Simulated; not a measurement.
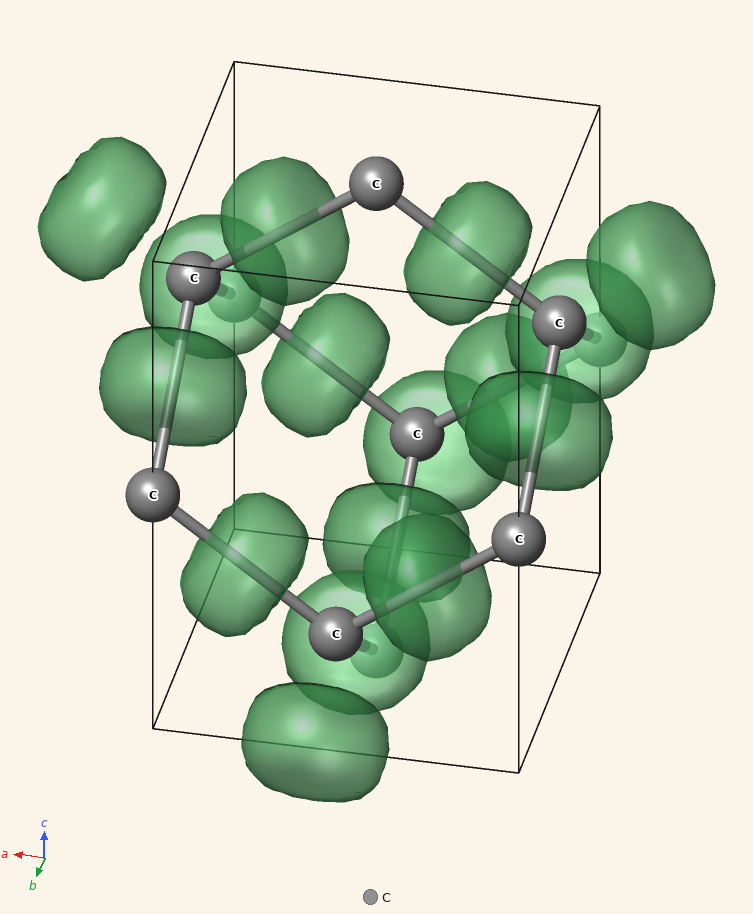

C. Isosurface of the electron localisation function at 0.75 (green), seen at an oblique angle. Only the valence region is drawn (cores and ρ < 0.01 e/Å³ removed). Sticks mark near contacts.

Space group I4₁/amd; changed on purpose from its base cell (strain -0.050 along x and y, +0.000 along z, atoms carried along); computed pressure about 56 GPa in this cell.

These are results of DFT r2SCAN, scalar-relativistic, plane waves, PAW, not measurements.

In a PAW calculation such maps are meaningful between the atoms, not at the nuclei.

Identify the bonds, lone pairs and shells in this picture.

Answer. The surface consists of eight regions between bonded C–C atoms (shared pairs), counted in one cell of 4 atoms. Any copies at cell faces, edges or corners count once. Along the contacts the grid gives the following. C–C (1.49 Å): the ELF peaks at about 0.95 between the atoms, as expected for a shared electron pair.

Timing: the r2SCAN single point behind this (2 atoms in its input) took 1.4 s on 2 threads of virtual AMD Turin (Zen 5), with a peak memory of 0.33 GiB. The host was shared, and the program was a development build.
